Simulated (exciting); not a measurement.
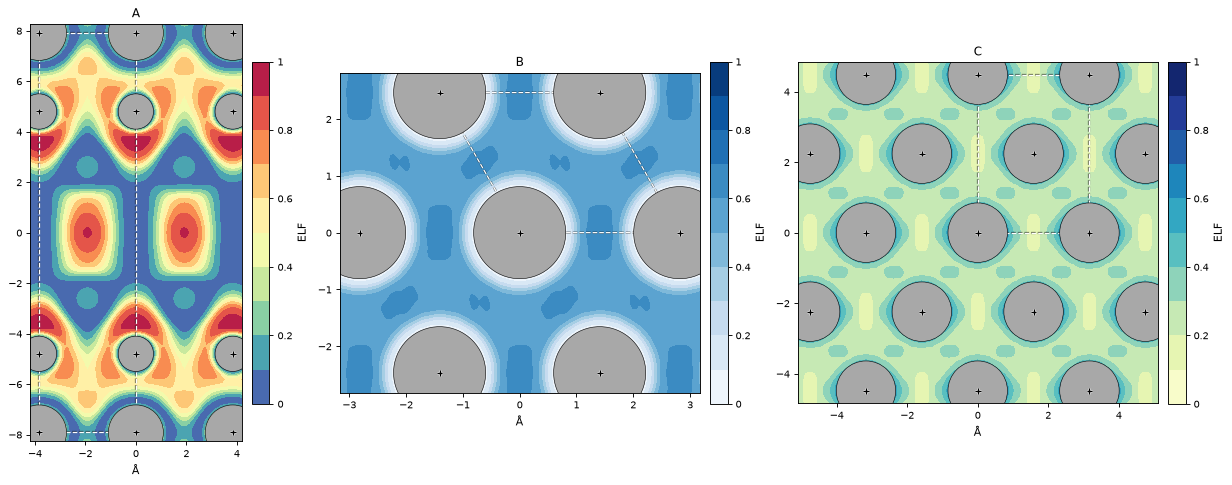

The electron localisation function of 3 systems, each on a plane through atoms (crosses mark nuclei in the plane; grey discs cover the cores).

All numbers below come from Kohn-Sham DFT of a periodic cell, PBE, all-electron LAPW+lo, shipped species files in exciting sodium.

System 1: Al, the (001) plane of the conventional cell. Space group P-1.

```
Al
1.0
    -2.02311    1.96069    0.03042
     0.02046   -1.97065   -2.04383
    -0.05664   -1.98690    2.06008
Al
1
Direct
  0.00000 0.00000 0.00000
```

System 2: CaSi2, the (100) plane of the conventional cell. Space group R-3m; a cell that goes back to a database of computed crystals (as listed there, or changed since), not necessarily the ambient phase.

```
Ca Si
1.0
     3.83826    0.00000    0.00000
    -1.91913    3.32403    0.00000
     0.00000    0.00000   15.83554
Ca Si
3 6
Direct
  0.00000 0.00000 0.00000
  0.66667 0.33333 0.33333
  0.33333 0.66667 0.66667
  0.00000 0.00000 0.19684
  0.66667 0.33333 0.53017
  0.33333 0.66667 0.86351
  0.66667 0.33333 0.13649
  0.33333 0.66667 0.46983
  0.00000 0.00000 0.80316
```

System 3: Pt, the (011) plane of the conventional cell. Space group Im-3m; a cell that goes back to a database of computed crystals (as listed there, or changed since), not necessarily the ambient phase.

```
Pt
1.0
     1.82930   -1.29351    2.24043
     1.82930    2.58702    0.00000
    -1.82930    1.29351    2.24043
Pt
2
Direct
  0.00000 0.00000 0.00000
  0.50000 0.50000 0.50000
```

Question: Which map belongs to which system?

Answer: Panel A is system 2, CaSi2: the plane holds Ca and Si. Ca–Si (3.12 Å): the ELF peaks at about 0.55 in the valence shell of Si, 1.1 Å from its nucleus, and drops to about 0.05 between the two atoms (no localised pair shows between them). Panel B is system 1, Al: the plane holds Al. Al–Al (2.84 Å): the ELF peaks at about 0.60 between the atoms. Panel C is system 3, Pt: the plane holds Pt. Pt–Pt (2.74 Å): the ELF is about 0.30 at the midpoint: no shared electron pair shows on this line.

Cost: 3 timed runs behind this took 64 s to 6.2 min of wall time each, on one thread of various Arm Neoverse processors. Launch command of the longest: `OMP_NUM_THREADS=1 exciting_smp`. The hosts were shared with other jobs, which can slow a run.
